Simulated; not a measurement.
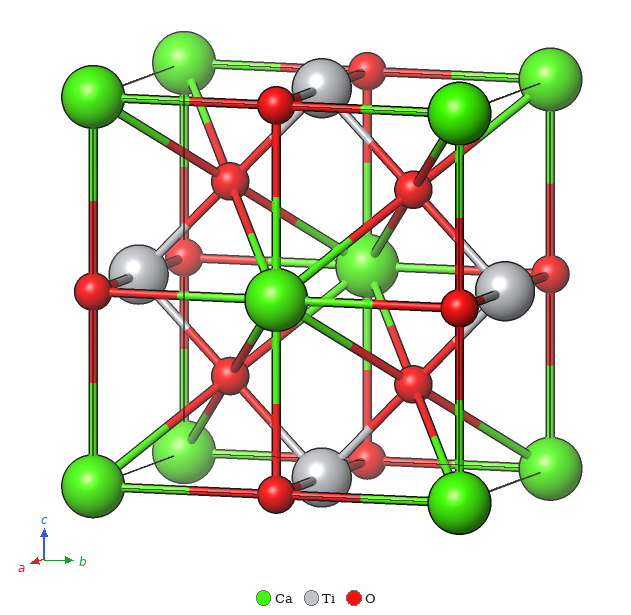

The figure gives a ball-and-stick picture of the atoms, viewed slightly off an axis. The frame is the unit cell; atoms at its boundary are shown with their periodic copies. Cell: a = 3.80 Å, b = 5.34 Å, c = 5.41 Å, α = 90.00°, β = 90.00°, γ = 90.00°.

Provenance: a structure as deposited in the Crystallography Open Database, scaled to 102.2 % of the listed volume; not relaxed. An electronic-structure calculation with the program was run on it.

Q: In words:

A: The material is CaTiO$_{3}$. Strictly the space group is Cmmm (No. 65, within 0.01 Å). It is a distorted form of a primitive cubic structure, space group Pm-3m (No. 221) within 0.25 Å: cubic perovskite. Cell content 2 Ca, 2 Ti, 6 O; Z = 2. About every Ca there are twelve O in a cuboctahedral arrangement at about 2.7 Å. The neighbours of Ti are six O in an octahedral arrangement at about 1.9 Å. O is coordinated by four Ca and two Ti in a distorted octahedral arrangement (about 2.7 Å to Ca, 1.9 Å to Ti). The bonds build a three-dimensional framework.

The calculation used DFT, PAW plane waves, r2SCAN, with E_cut = 500 eV, k-points about 0.24 Å⁻¹ apart, Fermi-Dirac smearing of 0.011 eV, no spin polarisation.

Q: What is the band gap, if any?

A: A semiconductor at this level, with a gap of 2.39 eV on the k-mesh.

Q: What net charge does each kind of atom have (Bader)?

A: Ca +1.64 e; Ti +2.35 e; O -1.33 e.

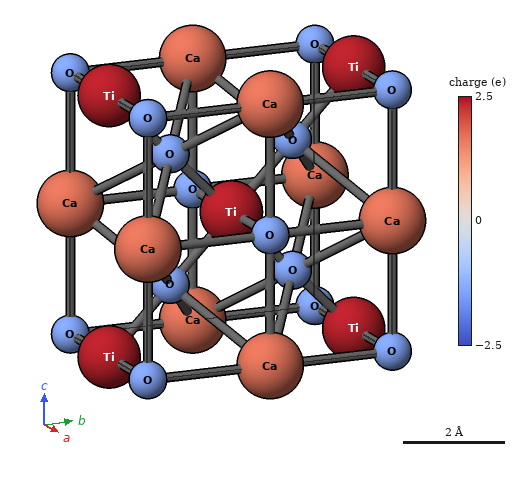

The atoms coloured by those charges. The run's cell of 10 atoms is drawn in a reduced setting, so axes and origin can differ from the first picture.

Q: Do the forces and the stress vanish for this geometry?

A: No. All forces vanish to within 0.01 eV/Å. The pressure is 8.5 GPa, so the cell would expand.

Timing: the run behind this (10 atoms in its input) took 78 s of wall time on one thread (processor not recorded). The program was a development build.
